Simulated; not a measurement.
## From SiO₂ to SiS₂

System: SiO₂ (6 atoms in the cell).
Method of the first run: DFT PBE, scalar-relativistic, plane waves, PAW, no spin polarisation.
System of the second run: SiS₂ (6 atoms in the cell).

On the first run: The structure derives from a Materials Project entry. On the second run: The structure was made by swapping elements on the sites of another compound; it need not be a known phase. It belongs to a series of runs on one base structure; here: O -> S on all its sites. Text and figures count atoms from 1; the logs count them from 0 in places.

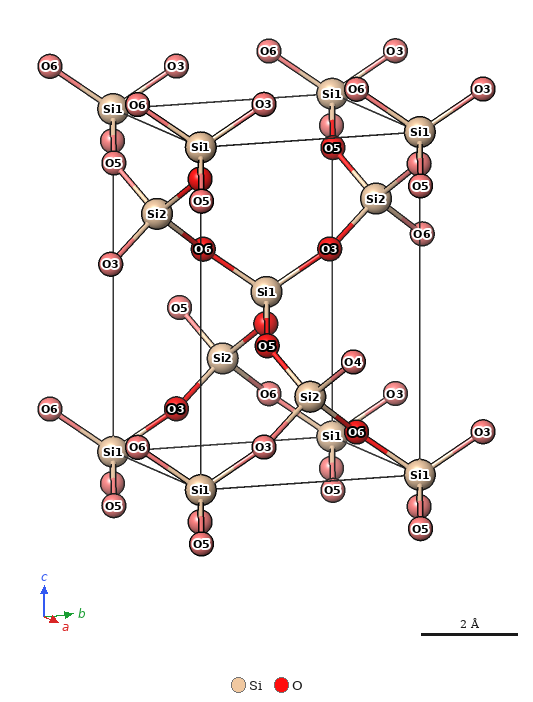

Fig. 1: The input geometry (ball-and-stick view of the cell 2 times as large as that of the calculation, set on its symmetry axes, seen slightly off an axis; neighbours outside the cell are drawn fainter; atoms are numbered from 1 in the order of the input). An atom can appear more than once, as a periodic image. Near neighbours in the periodic cell (some may lie outside the picture): Si has 4 O at 1.61 Å; O has 2 Si at 1.61 Å.

**Input file, the first run**
```yaml
crystal:
  lattice:
    - [-2.4772904627, 2.4772904627, 3.6556712422]
    - [2.4772904627, -2.4772904627, 3.6556712422]
    - [2.4772904627, 2.4772904627, -3.6556712422]
  atoms:
    - { symbol: Si, position: [0.0, 0.0, 0.0] }
    - { symbol: Si, position: [0.75, 0.25, 0.5] }
    - { symbol: O, position: [0.375, 0.22178613, 0.34678613] }
    - { symbol: O, position: [0.97178613, 0.625, 0.84678613] }
    - { symbol: O, position: [0.77821387, 0.125, 0.15321387] }
    - { symbol: O, position: [0.875, 0.02821387, 0.65321387] }
basis:
  ecutwfc: 420
kpoints:
  mp_grid: { grid: [6, 6, 6] }
hamiltonian:
  xc: pbe
scf:
  occupations: { method: gaussian, width: 0.1 }
output:
  forces: true
  stress: true
  eigenvalues: true
```

Command:
```bash
dft run input.yaml --threads 1 --pin off --max-ram 2560MiB --backend cpu --events-out ev --progress --plain --runs-dir out
```

Hardware: 1 thread of Arm Neoverse V2, 24 GiB of memory available, shared host.

**Output, shortened to warnings, some set-up lines, iterations and results (the first run)**
```
Basis set: ecut = 420 eV, 1769 PW (Γ), exchange–correlation on 72×72×72 points (8 copies of the dense FFT grid, shifted against one another)
Symmetry: 8 space group operations
k-points: 30 of 216 (time reversal used)
Initial density: superposition of atomic densities (neutral atoms: chi_scale 0, normalization atom), corrected by the library's trained network
[...]
SCF iter   1: F=—  HF=-3548.172078 eV  |F-HF|=—  |Δ(HF+E_count)|=         —  Δρ=8.94e-4  dr2=1.65e-4  ethr=1.77e-3  ⟨swp⟩=6.4  Hψ=3925  notcnv=0
SCF iter   2: F=—  HF=-3548.174033 eV  |F-HF|=—  |Δ(HF+E_count)|=   1.95e-3  Δρ=4.81e-4  dr2=5.60e-5  ethr=5.17e-7  ⟨swp⟩=2.7  Hψ=1479  notcnv=0
SCF iter   3: F=—  HF=-3548.174557 eV  |F-HF|=—  |Δ(HF+E_count)|=   5.24e-4  Δρ=1.89e-4  dr2=2.09e-5  ethr=1.75e-7  ⟨swp⟩=2.0  Hψ=1090  notcnv=0
SCF iter   4: F=—  HF=-3548.174556 eV  |F-HF|=—  |Δ(HF+E_count)|=   2.94e-7  Δρ=5.80e-5  dr2=1.33e-6  ethr=6.53e-8  ⟨swp⟩=2.0  Hψ=1005  notcnv=0
SCF iter   5: F=—  HF=-3548.174556 eV  |F-HF|=—  |Δ(HF+E_count)|=   4.41e-8  Δρ=2.78e-5  dr2=2.99e-7  ethr=4.16e-9  ⟨swp⟩=2.0  Hψ=979  notcnv=0
SCF iter   6: F=-3548.174556 eV  HF=-3548.174556 eV  |F-HF|=2.42e-9  |Δ(HF+E_count)|=   1.15e-8  Δρ=2.08e-6  dr2=1.15e-9  ethr=3.13e-10  ⟨swp⟩=8.2  Hψ=3023  notcnv=0
SCF 1 converged in 6 iterations: F = -3548.174556 eV  dr2 = 1.15e-9
SCF converged after 6 iterations
Free energy (F): -3548.174556 eV
Harris-Foulkes:  -3548.174556 eV  (|F-HF|=2.42e-9)
Internal energy: -3548.174556 eV  (E = F + TS)
E sigma→0 (E₀):  -3548.174556 eV
Fermi energy:    3.750704 eV
--- Per-component energies (eV) ---
  E_band       = -188.698937
  E_kinetic    = 806.093517
  E_local      = -2347.399528  (includes V_loc(G=0)·N_el)
  E_nonlocal   = 240.760078
  E_hartree    = 869.871106
  E_xc         = -408.731342
  E_vxc        = -474.414236  (∫ρ·V_xc dr)
  E_paw        = -1662.771788  (= ΣΔE_a)
  E_vpaw       = -153.491118  (= ΣTr[D̂ρ^β])
  E_aug_tail   = 0.010485  (compensation charges beyond the density's cutoff)
  E_ewald      = -1046.007085
  E_smearing   = -0.000000  (= −TS)
  E_closure    = -0.000000  (closes the sum)
  Σ components = -3548.174556   (vs F -3548.174556, Δ=0.00e0)
--- Forces (eV/Å), atoms counted from 1 ---
  atom   1  Si     0.00000000    -0.00000000    -0.00000000
  atom   2  Si     0.00000000     0.00000000     0.00000000
  atom   3  O      0.27066637     0.00000000     0.00000000
  atom   4  O     -0.00000000     0.27066637    -0.00000000
  atom   5  O     -0.00000000    -0.27066637     0.00000000
  atom   6  O     -0.27066637    -0.00000000    -0.00000000
  max |Σ_I F_I| component: 5.03e-17 eV/Å
--- Stress (GPa, compression-positive) ---
        4.485179       0.000000       0.000000
        0.000000       4.485179       0.000000
        0.000000       0.000000       4.350595
  P = ⅓ Tr σ = 4.4403 GPa (44.403 kbar)
```

The input of the second run differs as follows (lines with − go, lines with + come):
```diff
-    - [-2.4772904627, 2.4772904627, 3.6556712422]
-    - [2.4772904627, -2.4772904627, 3.6556712422]
-    - [2.4772904627, 2.4772904627, -3.6556712422]
+    - [-2.9952469442, 2.9952469442, 4.3929325106]
+    - [2.9952469442, -2.9952469442, 4.3929325106]
+    - [2.9952469442, 2.9952469442, -4.3929325106]
-    - { symbol: O, position: [0.375, 0.22178613, 0.34678613] }
-    - { symbol: O, position: [0.97178613, 0.625, 0.84678613] }
-    - { symbol: O, position: [0.77821387, 0.125, 0.15321387] }
-    - { symbol: O, position: [0.875, 0.02821387, 0.65321387] }
+    - { symbol: S, position: [0.375, 0.2174786141, 0.3424786141] }
+    - { symbol: S, position: [0.9674786141, 0.625, 0.8424786141] }
+    - { symbol: S, position: [0.7825213859, 0.125, 0.1575213859] }
+    - { symbol: S, position: [0.875, 0.0325213859, 0.6575213859] }
-  mp_grid: { grid: [6, 6, 6] }
+  mp_grid: { grid: [4, 4, 4] }
```

Predict how the results change.

The total energies belong to different systems, so their difference says nothing on which is more stable or more accurate. The gap on the mesh goes from 5.92 to 3.12 eV. The pressure goes from 4.44 to 23.87 GPa. The largest force goes from 0.271 to 3.559 eV/Å. The volume per atom goes from 14.96 to 26.27 Å³. The number of SCF iterations is the same. The irreducible k-points go from 30 to 13. The plane waves at Γ go from 1769 to 3063. On the same kind of shared host the second run took about 0.68 times as long.

**Output, shortened to warnings, some set-up lines, iterations and results (the second run)**
```
Basis set: ecut = 420 eV, 3063 PW (Γ), exchange–correlation on 90×90×90 points (8 copies of the dense FFT grid, shifted against one another)
Symmetry: 8 space group operations
k-points: 13 of 64 (time reversal used)
Initial density: superposition of atomic densities (neutral atoms: chi_scale 0, normalization atom), corrected by the library's trained network
[...]
SCF iter   1: F=—  HF=-4878.569392 eV  |F-HF|=—  |Δ(HF+E_count)|=         —  Δρ=1.89e-3  dr2=3.63e-3  ethr=1.77e-3  ⟨swp⟩=8.0  Hψ=1920  notcnv=0
SCF iter   2: F=—  HF=-4878.561034 eV  |F-HF|=—  |Δ(HF+E_count)|=   8.36e-3  Δρ=1.00e-3  dr2=9.92e-4  ethr=1.13e-5  ⟨swp⟩=2.2  Hψ=581  notcnv=0
SCF iter   3: F=—  HF=-4878.561751 eV  |F-HF|=—  |Δ(HF+E_count)|=   7.16e-4  Δρ=1.98e-4  dr2=1.00e-4  ethr=3.10e-6  ⟨swp⟩=2.0  Hψ=419  notcnv=0
SCF iter   4: F=—  HF=-4878.561752 eV  |F-HF|=—  |Δ(HF+E_count)|=   1.32e-6  Δρ=8.30e-5  dr2=2.06e-5  ethr=3.14e-7  ⟨swp⟩=2.5  Hψ=459  notcnv=0
SCF iter   5: F=—  HF=-4878.561792 eV  |F-HF|=—  |Δ(HF+E_count)|=   4.05e-5  Δρ=1.51e-5  dr2=7.53e-7  ethr=6.42e-8  ⟨swp⟩=2.3  Hψ=400  notcnv=0
SCF iter   6: F=-4878.561794 eV  HF=-4878.561793 eV  |F-HF|=5.57e-8  |Δ(HF+E_count)|=   1.02e-6  Δρ=6.65e-6  dr2=6.73e-8  ethr=3.13e-10  ⟨swp⟩=10.2  Hψ=1544  notcnv=0
SCF 1 converged in 6 iterations: F = -4878.561794 eV  dr2 = 6.73e-8
SCF converged after 6 iterations
Free energy (F): -4878.561794 eV
Harris-Foulkes:  -4878.561793 eV  (|F-HF|=5.57e-8)
Internal energy: -4878.561794 eV  (E = F + TS)
E sigma→0 (E₀):  -4878.561794 eV
Fermi energy:    3.487484 eV
--- Per-component energies (eV) ---
  E_band       = -125.098320
  E_kinetic    = 546.528088
  E_local      = -1233.315403  (includes V_loc(G=0)·N_el)
  E_nonlocal   = 168.468304
  E_hartree    = 439.227312
  E_xc         = -510.973212
  E_vxc        = -458.809631  (∫ρ·V_xc dr)
  E_paw        = -3429.043104  (= ΣΔE_a)
  E_vpaw       = -26.421617  (= ΣTr[D̂ρ^β])
  E_aug_tail   = 0.000018  (compensation charges beyond the density's cutoff)
  E_ewald      = -859.453796
  E_smearing   = -0.000000  (= −TS)
  E_closure    = 0.000000  (closes the sum)
  Σ components = -4878.561794   (vs F -4878.561794, Δ=0.00e0)
--- Forces (eV/Å), atoms counted from 1 ---
  atom   1  Si    -0.00000000    -0.00000000     0.00000000
  atom   2  Si    -0.00000000    -0.00000000     0.00000000
  atom   3  S      3.55921730     0.00000000     0.00000000
  atom   4  S     -0.00000000     3.55921730    -0.00000000
  atom   5  S     -0.00000000    -3.55921730     0.00000000
  atom   6  S     -3.55921730     0.00000000    -0.00000000
  max |Σ_I F_I| component: 4.44e-16 eV/Å
--- Stress (GPa, compression-positive) ---
       25.077746       0.000000       0.000000
        0.000000      25.077746       0.000000
        0.000000       0.000000      21.441991
  P = ⅓ Tr σ = 23.8658 GPa (238.658 kbar)
```

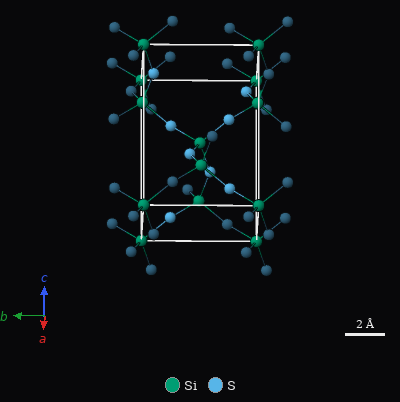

Fig. 2: The input structure of the second run (ball-and-stick view of the cell 2 times as large as that of the calculation, set on its symmetry axes, seen at an oblique angle; neighbours outside the cell are drawn fainter). An atom can appear more than once, as a periodic image.

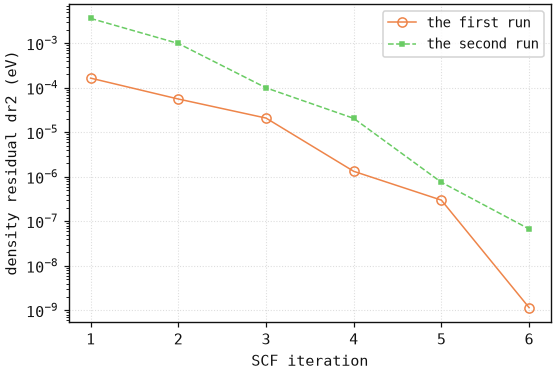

Fig. 3: Convergence of the two runs: density residual dr2 against the SCF iteration. The first run takes 6 iterations in all, and the second run takes 6.

**The two runs side by side**

| quantity | the first run | the second run |
| --- | --- | --- |
| outcome | converged | converged |
| free energy per atom (eV) | −591.3624 | −813.0936 |
| gap on the mesh (eV) | 5.92 | 3.12 |
| pressure (GPa) | 4.44 | 23.87 |
| volume per atom (Å³) | 14.96 | 26.27 |
| largest force (eV/Å) | 0.271 | 3.559 |
| SCF iterations | 6 | 6 |
| irreducible k-points | 30 | 13 |
| plane waves at Γ | 1769 | 3063 |
| wall time (shared host) | 4.4 s | 3 s |

For the second run: The cell is under a pressure of 24 GPa at this level, so it is not at its volume of zero pressure.
